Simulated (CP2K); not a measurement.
# Run report: CuBiSeO, geometry relaxation (part 3 of 4)

Continued. System: CuBiSeO (8 atoms in the cell). Method: DFT, PBE, Gaussian and plane waves, basis SZV-MOLOPT-SR-GTH, GTH potentials (CP2K 2026.2); 5×5×3 k-mesh. The structure derives from a Materials Project entry. The geometry comes from this level: r2SCAN.

Geometry of the input (Å; fractional positions):
```
3.9164  0.0000  0.0000
0.0000  3.9164  0.0000
0.0000  0.0000  9.0307
Cu 0.0000  0.0000  0.5000
Cu 0.5000  0.5000  0.5000
Bi -0.0000  0.5000  0.8610
Bi 0.5000  -0.0000  0.1390
Se 0.5000  0.0000  0.6726
Se 0.0000  0.5000  0.3274
O  0.5000  0.5000  -0.0000
O  -0.0000  0.0000  0.0000
```

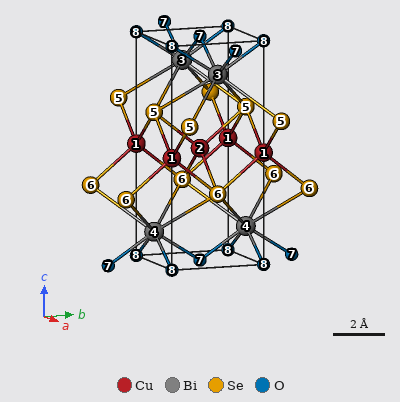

*The starting structure (ball-and-stick view of the cell of the calculation, seen slightly off an axis; bonded neighbours outside the cell are drawn too; atoms are numbered from 1 in the order of the input).*

What the program printed, continued
```
 OPT| **************************************************************************
 OPT| Step number                                                             20
 OPT| Optimization method                                                   BFGS
 OPT| Total energy [hartree]                                     -158.0961612562
 OPT| Internal pressure [bar]                                    -176.8774984683
 OPT| Effective energy change [hartree]                            -0.0000342743
 OPT| Predicted energy change [hartree]                            -0.0000311799
 OPT| Scaling factor                                                0.0000000000
 OPT| Step size                                                     0.0379463148
 OPT| Trust radius                                                  0.4724315332
 OPT| Decrease in energy                                                     YES
 OPT| Used time [s]                                                       13.133
 OPT|
 OPT| Maximum step size                                             0.0379463148
 OPT| Convergence limit for maximum step size                       0.0030000000
 OPT| Maximum step size is converged                                          NO
 OPT|
 OPT| RMS step size                                                 0.0098410007
 OPT| Convergence limit for RMS step size                           0.0015000000
 OPT| RMS step size is converged                                              NO
 OPT|
 OPT| Maximum gradient                                              0.0001333618
 OPT| Convergence limit for maximum gradient                        0.0003000000
 OPT| Maximum gradient is converged                                          YES
 OPT|
 OPT| RMS gradient                                                  0.0000477519
 OPT| Convergence limit for RMS gradient                            0.0003000000
 OPT| RMS gradient is converged                                              YES
 OPT|
 OPT| Pressure deviation [bar]                                   -176.8774984683
 OPT| Pressure tolerance [bar]                                    300.0000000000
 OPT| Pressure is converged                                                  YES
 OPT| **************************************************************************
 OPT| Estimated peak process memory after this step [MiB]                    448

 --------------------------
 OPTIMIZATION STEP:     21
 --------------------------

 CELL| Volume [angstrom^3]:                                           157.953999
 CELL| Vector a [angstrom]:       4.078     0.000     0.000   |a| =     4.078409
 CELL| Vector b [angstrom]:       0.000     4.078     0.000   |b| =     4.078409
 CELL| Vector c [angstrom]:       0.000     0.000     9.496   |c| =     9.496184
 CELL| Angle (b,c), alpha [degree]:                                    90.000000
 CELL| Angle (a,c), beta  [degree]:                                    90.000000
 CELL| Angle (a,b), gamma [degree]:                                    90.000000
 CELL| Numerically orthorhombic:                                             YES
 CELL| Periodicity                                                           XYZ

 Extrapolation method: initial_guess

 Number of electrons:                                                         56
 Number of occupied orbitals:                                                 28
 Number of molecular orbitals:                                                42

 Number of orbital functions:                                                 42
 Number of independent orbital functions:                                     42

 SCF WAVEFUNCTION OPTIMIZATION

  ------------------------------------------------------------------------------
     1 Broy./Diag. 0.30E+00    0.4     0.73879184      -157.8920454416 -1.58E+02
     2 Broy./Diag. 0.30E+00    0.5     0.39969337      -155.6894890813  2.20E+00
     3 Broy./Diag. 0.30E+00    0.5     0.04355184      -158.0394111784 -2.35E+00
     4 Broy./Diag. 0.30E+00    0.5     0.20191761      -158.1315568209 -9.21E-02
     5 Broy./Diag. 0.30E+00    0.5     0.07779962      -159.0459309618 -9.14E-01
     6 Broy./Diag. 0.30E+00    0.5     0.13446268      -159.2171618674 -1.71E-01
     7 Broy./Diag. 0.30E+00    0.6     0.02945484      -158.4458049782  7.71E-01
     8 Broy./Diag. 0.30E+00    0.6     0.00776215      -158.2871345510  1.59E-01
     9 Broy./Diag. 0.30E+00    0.6     0.01801425      -158.1902700045  9.69E-02
    10 Broy./Diag. 0.30E+00    0.6     0.00267918      -158.1157016560  7.46E-02
    11 Broy./Diag. 0.30E+00    0.6     0.00115411      -158.1000017927  1.57E-02
    12 Broy./Diag. 0.30E+00    0.6     0.00019316      -158.0972154748  2.79E-03
    13 Broy./Diag. 0.30E+00    0.6     0.00014053      -158.0969161599  2.99E-04
    14 Broy./Diag. 0.30E+00    0.6     0.00002122      -158.0963203069  5.96E-04
    15 Broy./Diag. 0.30E+00    0.8     0.00001327      -158.0960846822  2.36E-04
    16 Broy./Diag. 0.30E+00    0.8     0.00000363      -158.0961304554 -4.58E-05
    17 Broy./Diag. 0.30E+00    0.7     0.00000107      -158.0961253222  5.13E-06
    18 Broy./Diag. 0.30E+00    0.7     0.00000111      -158.0961598025 -3.45E-05
    19 Broy./Diag. 0.30E+00    0.8     0.00000021      -158.0961624508 -2.65E-06

  *** SCF run converged in    19 steps ***

  Electronic density on regular grids:        -55.9999999903        0.0000000097
  Core density on regular grids:               55.9999999910       -0.0000000090
  Total charge density on r-space grids:        0.0000000007
  Total charge density g-space grids:           0.0000000007

  Overlap energy of the core charge distribution:               0.00000000192567
  Self energy of the core charge distribution:               -274.99672681942400
  Core Hamiltonian energy:                                     82.35690743719735
  Hartree energy:                                              64.16243160451371
  Exchange-correlation energy:                                -29.61858449595804
  Electronic entropic energy:                                  -0.00019017891756
  Fermi energy:                                                 0.21081371596025

  Total energy:                                              -158.09616245080065
  Total energy (extrapolated to T->0):                       -158.09606736134188

 ENERGY| Total FORCE_EVAL ( QS ) energy [hartree]           -158.096161840056766

 FORCES| Atomic forces [hartree/bohr]
 FORCES|   Atom     x               y               z               |f|
 FORCES|      1 -1.85013302E-08 -1.80915292E-08 -4.93178977E-08   5.56943236E-08
 FORCES|      2  1.80516072E-08 -1.84604586E-08  2.29502770E-08   3.45451049E-08
 FORCES|      3 -8.17053642E-13  2.79115008E-11 -1.66922506E-06   1.66922506E-06
 FORCES|      4 -2.84056309E-11  1.81821475E-11  1.78330347E-06   1.78330347E-06
 FORCES|      5  1.95914399E-11 -2.75265540E-11 -3.01159981E-05   3.01159981E-05
 FORCES|      6 -1.09403690E-10 -7.81968632E-11  3.00085995E-05   3.00085995E-05
 FORCES|      7  2.18640176E-11 -5.95891433E-10 -4.08168775E-09   4.12501388E-09
 FORCES|      8 -5.92584155E-10 -9.34634143E-10 -3.00946791E-09   3.20649248E-09
 FORCES| Sum    -1.13947807E-09 -3.81421432E-08 -2.67789072E-08
 FORCES| Total atomic force                                       4.66179297E-08

 STRESS| Analytical stress tensor [bar]
 STRESS|                        x                   y                   z
 STRESS|      x       -2.67717692840E+01   2.59964467687E-04   1.67690932516E-04
 STRESS|      y        2.59964467687E-04  -2.67309756012E+01   3.54866852513E-03
 STRESS|      z        1.67690932516E-04   3.54866852513E-03  -7.10017386910E+01
 STRESS| 1/3 Trace                                            -4.15014945254E+01
 STRESS| Determinant                                          -5.08113652451E+04

 STRESS| Eigenvectors and eigenvalues of the analytical stress tensor [bar]
 STRESS|                        1                   2                   3
 STRESS| Eigenvalues  -7.10017389760E+01  -2.67717709402E+01  -2.67309736600E+01
 STRESS|      x          -0.000003790871      0.999979695015      0.006372561756
 STRESS|      y          -0.000080158264     -0.006372562039      0.999979691808
 STRESS|      z           0.999999996780      0.000003279980      0.000080180794

 SPGR STRESS| Symmetrized stress tensor [GPa]
 SPGR STRESS|                        x                   y                   z
 SPGR STRESS|      x       -2.67513724426E-03   0.00000000000E+00   0.00000000000E+00
 SPGR STRESS|      y        0.00000000000E+00  -2.67513724426E-03   9.28363408472E-25
 SPGR STRESS|      z        0.00000000000E+00   9.28363408472E-25  -7.10017386910E-03
 SPGR STRESS| 1/3 Trace                                            -4.15014945254E-03
 SPGR STRESS| Determinant                                          -5.08113951267E-08

 SPGR STRESS| Eigenvectors and eigenvalues of the symmetrized stress tensor [GPa]
 SPGR STRESS|                        1                   2                   3
 SPGR STRESS| Eigenvalues  -7.10017386910E-03  -2.67513724426E-03  -2.67513724426E-03
 SPGR STRESS|      x           0.000000000000      0.000000000000      1.000000000000
 SPGR STRESS|      y           0.000000000000      1.000000000000      0.000000000000
 SPGR STRESS|      z           1.000000000000      0.000000000000      0.000000000000

 OPT| **************************************************************************
 OPT| Step number                                                             21
 OPT| Optimization method                                                   BFGS
 OPT| Total energy [hartree]                                     -158.0961618401
 OPT| Internal pressure [bar]                                     -41.5014945254
 OPT| Effective energy change [hartree]                            -0.0000005839
 OPT| Predicted energy change [hartree]                            -0.0000004749
 OPT| Scaling factor                                                0.0000000000
 OPT| Step size                                                     0.0066998862
 OPT| Trust radius                                                  0.4724315332
 OPT| Decrease in energy                                                     YES
 OPT| Used time [s]                                                       12.729
 OPT|
 OPT| Maximum step size                                             0.0066998862
 OPT| Convergence limit for maximum step size                       0.0030000000
 OPT| Maximum step size is converged                                          NO
 OPT|
 OPT| RMS step size                                                 0.0013041136
 OPT| Convergence limit for RMS step size                           0.0015000000
 OPT| RMS step size is converged                                             YES
 OPT|
 OPT| Maximum gradient                                              0.0000285758
 OPT| Convergence limit for maximum gradient                        0.0003000000
 OPT| Maximum gradient is converged                                          YES
 OPT|
 OPT| RMS gradient                                                  0.0000084854
 OPT| Convergence limit for RMS gradient                            0.0003000000
 OPT| RMS gradient is converged                                              YES
 OPT|
 OPT| Pressure deviation [bar]                                    -41.5014945254
 OPT| Pressure tolerance [bar]                                    300.0000000000
 OPT| Pressure is converged                                                  YES
 OPT| **************************************************************************
 OPT| Estimated peak process memory after this step [MiB]                    448

 --------------------------
 OPTIMIZATION STEP:     22
 --------------------------

 CELL| Volume [angstrom^3]:                                           157.949670
 CELL| Vector a [angstrom]:       4.079     0.000     0.000   |a| =     4.078592
 CELL| Vector b [angstrom]:       0.000     4.079     0.000   |b| =     4.078592
 CELL| Vector c [angstrom]:       0.000     0.000     9.495   |c| =     9.495071
 CELL| Angle (b,c), alpha [degree]:                                    90.000000
 CELL| Angle (a,c), beta  [degree]:                                    90.000000
 CELL| Angle (a,b), gamma [degree]:                                    90.000000
 CELL| Numerically orthorhombic:                                             YES
 CELL| Periodicity                                                           XYZ

 Extrapolation method: initial_guess

 Number of electrons:                                                         56
 Number of occupied orbitals:                                                 28
 Number of molecular orbitals:                                                42

 Number of orbital functions:                                                 42
 Number of independent orbital functions:                                     42

 SCF WAVEFUNCTION OPTIMIZATION

  ------------------------------------------------------------------------------
     1 Broy./Diag. 0.30E+00    0.6     0.73865984      -157.8921034775 -1.58E+02
     2 Broy./Diag. 0.30E+00    0.9     0.39965472      -155.6892533198  2.20E+00
     3 Broy./Diag. 0.30E+00    0.7     0.04354081      -158.0394355994 -2.35E+00
     4 Broy./Diag. 0.30E+00    0.5     0.20197282      -158.1315285828 -9.21E-02
     5 Broy./Diag. 0.30E+00    0.5     0.07821850      -159.0468939956 -9.15E-01
     6 Broy./Diag. 0.30E+00    0.6     0.13490579      -159.2197306761 -1.73E-01
     7 Broy./Diag. 0.30E+00    0.5     0.02953017      -158.4461450819  7.74E-01
     8 Broy./Diag. 0.30E+00    0.5     0.00770181      -158.2872346234  1.59E-01
     9 Broy./Diag. 0.30E+00    0.7     0.01795378      -158.1907144453  9.65E-02
    10 Broy./Diag. 0.30E+00    0.6     0.00280032      -158.1160371226  7.47E-02
    11 Broy./Diag. 0.30E+00    0.6     0.00115862      -158.1000078085  1.60E-02
    12 Broy./Diag. 0.30E+00    0.5     0.00018643      -158.0972604020  2.75E-03
    13 Broy./Diag. 0.30E+00    0.6     0.00014383      -158.0969106629  3.50E-04
    14 Broy./Diag. 0.30E+00    0.6     0.00002000      -158.0963120659  5.99E-04
    15 Broy./Diag. 0.30E+00    0.6     0.00001360      -158.0960825147  2.30E-04
    16 Broy./Diag. 0.30E+00    0.6     0.00000348      -158.0961291851 -4.67E-05
    17 Broy./Diag. 0.30E+00    0.5     0.00000112      -158.0961257466  3.44E-06
    18 Broy./Diag. 0.30E+00    0.5     0.00000108      -158.0961600347 -3.43E-05
    19 Broy./Diag. 0.30E+00    0.5     0.00000021      -158.0961623856 -2.35E-06

  *** SCF run converged in    19 steps ***

  Electronic density on regular grids:        -55.9999999903        0.0000000097
  Core density on regular grids:               55.9999999910       -0.0000000090
  Total charge density on r-space grids:        0.0000000007
  Total charge density g-space grids:           0.0000000007

  Overlap energy of the core charge distribution:               0.00000000193173
  Self energy of the core charge distribution:               -274.99672681942400
  Core Hamiltonian energy:                                     82.35693860875267
  Hartree energy:                                              64.16245146279248
  Exchange-correlation energy:                                -29.61863495571356
  Electronic entropic energy:                                  -0.00019068378065
  Fermi energy:                                                 0.21083243817591

  Total energy:                                              -158.09616238558522
  Total energy (extrapolated to T->0):                       -158.09606704369489

 ENERGY| Total FORCE_EVAL ( QS ) energy [hartree]           -158.096161863726479

 FORCES| Atomic forces [hartree/bohr]
 FORCES|   Atom     x               y               z               |f|
 FORCES|      1 -1.83788809E-08 -1.81373213E-08 -4.93463169E-08   5.56938477E-08
 FORCES|      2 -1.81372030E-08 -1.83790054E-08  2.31631063E-08   3.46882613E-08
 FORCES|      3  2.76393145E-11  2.71126861E-11  5.42870056E-06   5.42870056E-06
 FORCES|      4  1.87890222E-11  1.82503334E-11 -5.31440824E-06   5.31440824E-06
 FORCES|      5 -2.80421917E-11 -2.84904083E-11 -2.97568482E-06   2.97568482E-06
 FORCES|      6 -7.35622921E-11 -7.45022035E-11  2.86805227E-06   2.86805227E-06
 FORCES|      7 -9.39382618E-10 -5.98778133E-10 -4.07284646E-09   4.22244636E-09
 FORCES|      8 -5.98572097E-10 -9.39715445E-10 -3.02089706E-09   3.21980942E-09
 FORCES| Sum    -3.81092148E-08 -3.81124499E-08 -2.66171854E-08
 FORCES| Total atomic force                                       6.01111108E-08

 STRESS| Analytical stress tensor [bar]
 STRESS|                        x                   y                   z
 STRESS|      x       -1.45513647004E+01   5.05004487292E-03   3.45493880782E-03
 STRESS|      y        5.05004487292E-03  -1.45105553234E+01   3.45539203426E-03
 STRESS|      z        3.45493880782E-03   3.45539203426E-03  -8.16342161402E+00
 STRESS| 1/3 Trace                                            -1.24084472126E+01
 STRESS| Determinant                                          -1.72369271434E+03

 STRESS| Eigenvectors and eigenvalues of the analytical stress tensor [bar]
 STRESS|                        1                   2                   3
 STRESS| Eigenvalues  -1.45519817613E+01  -1.45099420152E+01  -8.16341786131E+00
 STRESS|      x           0.992656131251      0.120969054316      0.000541283342
 STRESS|      y          -0.120969346826      0.992656093663      0.000544832145
 STRESS|      z          -0.000471400379     -0.000606309662      0.999999705085

 SPGR STRESS| Symmetrized stress tensor [GPa]
 SPGR STRESS|                        x                   y                   z
 SPGR STRESS|      x       -1.45309600119E-03   0.00000000000E+00   0.00000000000E+00
 SPGR STRESS|      y        0.00000000000E+00  -1.45309600119E-03  -2.97076290711E-24
 SPGR STRESS|      z        0.00000000000E+00  -2.97076290711E-24  -8.16342161402E-04
 SPGR STRESS| 1/3 Trace                                            -1.24084472126E-03
 SPGR STRESS| Determinant                                          -1.72369666845E-09

 SPGR STRESS| Eigenvectors and eigenvalues of the symmetrized stress tensor [GPa]
 SPGR STRESS|                        1                   2                   3
 SPGR STRESS| Eigenvalues  -1.45309600119E-03  -1.45309600119E-03  -8.16342161402E-04
 SPGR STRESS|      x           1.000000000000      0.000000000000      0.000000000000
 SPGR STRESS|      y           0.000000000000      1.000000000000      0.000000000000
 SPGR STRESS|      z           0.000000000000      0.000000000000      1.000000000000
```

Timing: the PBE relaxation behind this (8 atoms in its input) took 5.2 min of wall time on 2 threads of Intel Xeon Platinum 8488C (Sapphire Rapids). Launch command: `cp2k.psmp -i run.inp`. The host was shared with other jobs, which can slow a run.
